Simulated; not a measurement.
Run report: NbN, single-point calculation

NbN (4 atoms in the cell), computed with DFT, PBE, dispersion d3bjatm, all-electron datasets made for the crystal.

The structure derives from an entry of the Crystallography Open Database. The run did not end well. Figures and captions count atoms from 1; the log counts them from 0 in places.

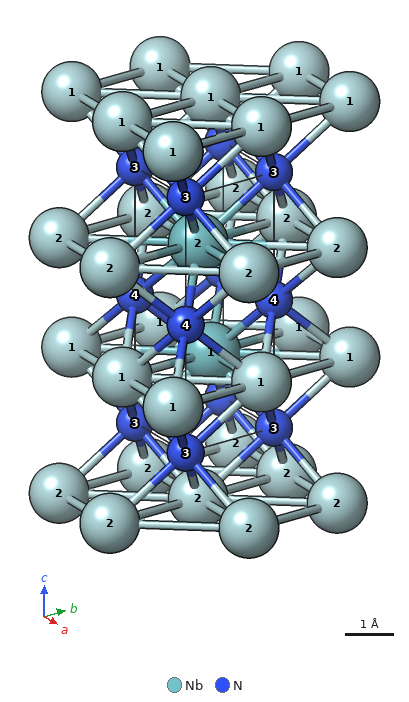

*The structure as given in the input (ball-and-stick view of the cell of the calculation, seen slightly off an axis; neighbours outside the cell are drawn fainter; atoms are numbered from 1 in the order of the input).*

**Input**
```yaml
crystal:
  lattice:
    - [2.9670011375, 0.0, 0.0]
    - [-1.4835005688, 2.5694983581, 0.0]
    - [0.0, 0.0, 5.538]
  atoms:
    - { symbol: Nb, position: [0.3333333333, 0.6666666667, 0.25] }
    - { symbol: Nb, position: [0.6666666667, 0.3333333333, 0.75] }
    - { symbol: "N", position: [0.0, 0.0, 0.0] }
    - { symbol: "N", position: [0.0, 0.0, 0.5] }
  symmetry: { detect: false }
kpoints:
  mp_grid: { grid: [14, 14, 7] }
  band_path:
    path:
      - [0.0, 0.0, 0.0]
      - [0.5, 0.0, 0.0]
      - [0.3333333333, 0.3333333333, 0.0]
      - [0.0, 0.0, 0.0]
      - [0.0, 0.0, 0.5]
      - [0.5, 0.0, 0.5]
      - [0.3333333333, 0.3333333333, 0.5]
      - [0.0, 0.0, 0.5]
      - [0.5, 0.0, 0.5]
    npoints: 8
scf:
  occupations: { method: tetrahedron }
hamiltonian:
  xc: pbe
  pseudopotentials: { kind: all_electron, datasets: crystal }
  dispersion: d3bjatm
output:
  forces: true
  stress: true
  eigenvalues: true
  efg: { contact_densities: true }
```

Launch command:
```bash
dft run input.yaml --threads 1 --pin off --max-ram 4096MiB --backend cpu --events-out ev --progress --plain --runs-dir out
```

**The program's output**
```
Warning: output.forces, output.stress, relax.cell or npt_langevin: where a Kohn–Sham band that disperses or a degenerate level is filled in part under the method tetrahedron, the forces or the stress that this run publishes need not agree with its energy (scf.occupations.method in the input reference, under Limitations); prefer a smearing scheme for the forces or the stress
hamiltonian.pseudopotentials.datasets: crystal makes datasets for this crystal and solves the spheres of its atoms anew in each pass: cutoff 360.0 eV, the density's 1440.0 eV; recipe a943bb589281.33, for an error of 0.50 meV an atom under PBE, 2.0 meV for the cell; an energy difference from a run of another recipe may be off by several times the error for the cell, under r2SCAN by more, where some 0.1 meV an atom stays at smaller errors; N in spheres of 1.000 Å, 5 of its electrons in bands; Nb in spheres of 1.196 Å, 13 of its electrons in bands
Nb: output.efg is read without spin–orbit coupling, which moves field gradients at and beside such atoms by some per cent and up to a factor of two; PAW files take it under magnetization.noncollinear and magnetization.spin_orbit
Engine: dft, aarch64-unknown-linux-gnu
Pseudopotentials: kind: all_electron
Pseudopotential: Nb, paw, valence charge 13, recommended cutoff 360 eV (normal), crystal/all_electron/pbe/scalar/gaussian/Nb, Koelling and Harmon's equation, gaussian nucleus
Pseudopotential: N, paw, valence charge 5, recommended cutoff 360 eV (normal), crystal/all_electron/pbe/scalar/gaussian/N, Koelling and Harmon's equation, gaussian nucleus
Functional definition: PBE
  parameter kappa = 0.804
  parameter beta = 0.06672455060314922
  exchange = pbe_x(kappa = kappa, mu = beta*pi^2/3)
  correlation = pbe_c(beta = beta)
davidson cushion auto → on  (no smearing: the cushion is to keep the highest requested band from converging to the state above it; pin scf.eigensolver.cushion to override)
Crystal: 4 atoms, lattice volume = 42.220 Å³
Basis set: ecut = 360 eV, 659 PW (Γ), exchange–correlation on 40×40×72 points (8 copies of the dense FFT grid, shifted against one another)
Bands: 22, of which v1, the nominal top of the filled ones, is band 18 counted from 1 (17 counted from 0)
Symmetry: 1 space group operations
k-points: 688 of 1372 (time reversal used)
Non-local potential: Nb, projectors of the file, l = 0: 2, l = 1: 2, l = 2: 1
Non-local potential: N, projectors of the file, l = 0: 1, l = 1: 2
PAW form: soft (Blöchl's): semilocal exchange-correlation on the pseudo side does not see the compensation charge
PAW one-centre angular grid: Nb, 590 points (default); XC on its mesh's 1843 points in the sphere
PAW one-centre angular grid: N, 110 points (default); XC on its mesh's 1957 points in the sphere
Initial density: superposition of atomic densities (neutral atoms: chi_scale 0, normalization atom)
Initial wavefunctions: pseudopotential atomic-orbital guess
Functional: x = pbe(κ = 0.804, μ = 0.2195149727645171), c = pbe(β = 0.06672455060314922)
iter 1 solved again at ethr=7.32e-2 eV; its pass at ethr=1.00e-1 eV (dr2=2.64e1 eV) is discarded
SCF iter   1: F=—  HF=-210884.131402 eV  |F-HF|=—  |Δ(HF+E_count)|=         —  Δρ=2.21e-1  dr2=2.52e1  ethr=7.32e-2  ⟨swp⟩=2.0  Hψ=81202  notcnv=0
preconditioner: auto → Kerker (q_TF=auto, 2.657 Å⁻¹)  [metal: no gap  n_scr=10 (ndim 8)  ℏωp=32.3 eV  f_vac=0.000]
iter 2 solved again at ethr=6.03e-3 eV; its pass at ethr=7.00e-2 eV (dr2=2.17e0 eV) is discarded
SCF iter   2: F=—  HF=-210878.489357 eV  |F-HF|=—  |Δ(HF+E_count)|=    5.64e0  Δρ=6.41e-2  dr2=2.03e0  ethr=6.03e-3  ⟨swp⟩=2.4  Hψ=68295  notcnv=0
SCF iter   3: F=—  HF=-210877.981605 eV  |F-HF|=—  |Δ(HF+E_count)|=   5.08e-1  Δρ=3.59e-2  dr2=2.48e-1  ethr=5.65e-3  ⟨swp⟩=3.0  Hψ=37071  notcnv=0
SCF iter   4: F=—  HF=-210878.001099 eV  |F-HF|=—  |Δ(HF+E_count)|=   1.95e-2  Δρ=9.16e-3  dr2=1.55e-2  ethr=6.88e-4  ⟨swp⟩=3.0  Hψ=38269  notcnv=0  defer=3
SCF iter   5: F=—  HF=-210877.999694 eV  |F-HF|=—  |Δ(HF+E_count)|=   1.41e-3  Δρ=1.32e-3  dr2=6.16e-4  ethr=4.32e-5  ⟨swp⟩=2.5  Hψ=39063  notcnv=0  defer=12
SCF iter   6: F=—  HF=-210878.001200 eV  |F-HF|=—  |Δ(HF+E_count)|=   1.51e-3  Δρ=4.24e-4  dr2=2.65e-5  ethr=1.71e-6  ⟨swp⟩=3.1  Hψ=42620  notcnv=0
SCF iter   7: F=—  HF=-210878.001201 eV  |F-HF|=—  |Δ(HF+E_count)|=   8.67e-7  Δρ=1.18e-4  dr2=4.69e-6  ethr=7.36e-8  ⟨swp⟩=3.0  Hψ=35242  notcnv=0  defer=9
SCF iter   8: F=—  HF=-210878.001200 eV  |F-HF|=—  |Δ(HF+E_count)|=   1.00e-6  Δρ=3.03e-5  dr2=4.22e-7  ethr=1.30e-8  ⟨swp⟩=3.0  Hψ=39450  notcnv=0  defer=10
```

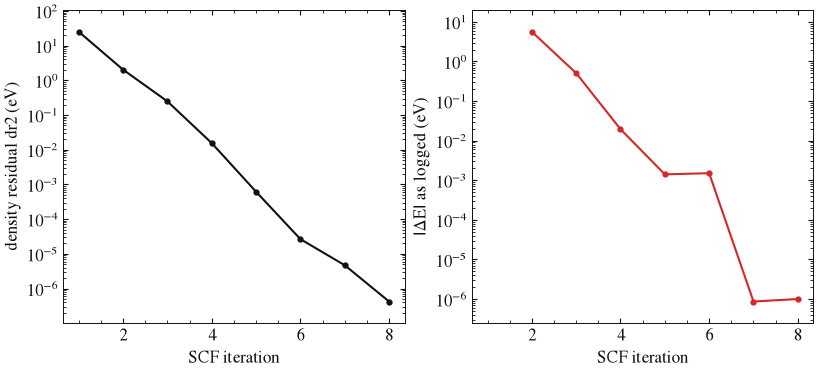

*Convergence of the self-consistent field: density residual dr2 and size of the energy change against the SCF iteration.*

The run ended after 8 iterations.

**What the run reported**

```json
{"quantity": "outcome", "value": "stopped at the time limit"}
{"quantity": "space group (tolerance 0.01 Å)", "value": "P6₃/mmc (194)"}
{"quantity": "hardware", "value": "1 thread of Arm Neoverse V1, 24 GiB of memory available, shared host"}
{"quantity": "wall time", "value": "3.5 min"}
{"quantity": "peak memory", "value": "3.1 GiB"}
```

**Diagnosis**

Settings chosen away from the usual ones: crystal.symmetry = {"detect": false}, hamiltonian.dispersion = "d3bjatm", scf.occupations.width = null, scf.occupations.method = "tetrahedron". The run was cut off by its time limit, so the output is incomplete. The program warns: the field gradients leave out spin–orbit coupling; forces and stress from tetrahedron occupations may miss the slope of the energy.
